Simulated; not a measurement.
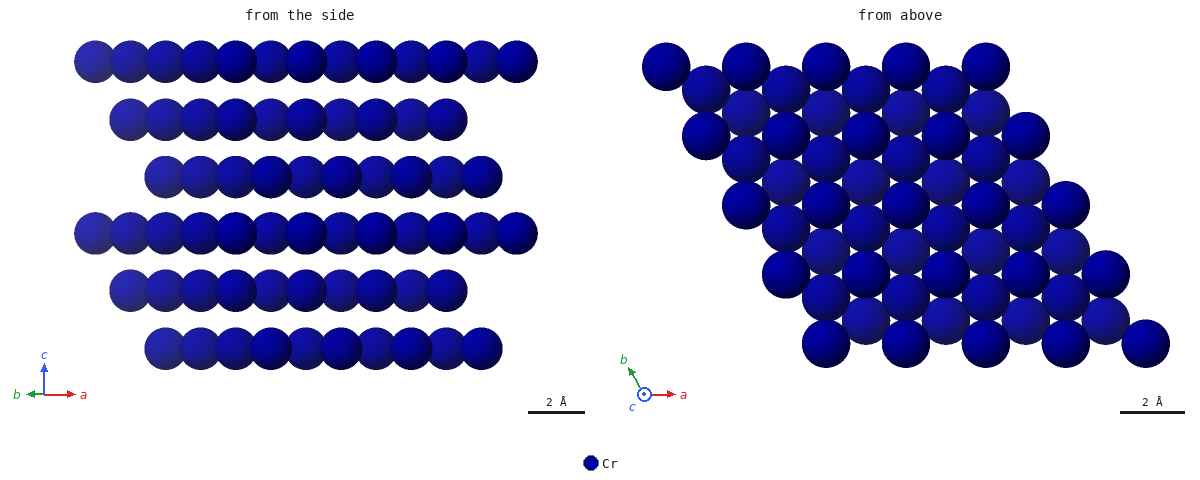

A spheres-only picture of a periodic slab, seen from the side and from above. The surface normal points up in side views; the vacuum is left out. 4×4 cells are drawn in the plane, with atoms at the edges repeated.

The cell holds 6 Cr. The slab was cut from bulk Cr (Fm-3m).

**How far does the slab extend along the normal?**

About 10 Å from the lowest to the highest atom.

**How are the atomic planes stacked?**

Six planes: Cr / Cr / Cr / Cr / Cr / Cr.

**Which (hkl) is this?**

(1 1 1).

Level of theory and settings: DFT PBEsol, scalar-relativistic, plane waves, PAW, an energy cutoff of 420 eV, Brillouin-zone sampling on a 15×15×1 mesh, Gaussian smearing of 0.1 eV, no spin polarisation (a spin-restricted run, not always the ground state).

**What is the work function on either side?**

5.18 eV on both faces.

The initial geometry was a structure based on an entry of the Crystallography Open Database, from which, or from its relaxed cell, a slab was cut. The atoms were relaxed in a fixed cell with DFT PBEsol, scalar-relativistic, plane waves, PAW.

Cost: the PBEsol relaxation behind this (6 atoms in its input) needed 71 s of wall time on one thread (processor not recorded). The program was a development build.
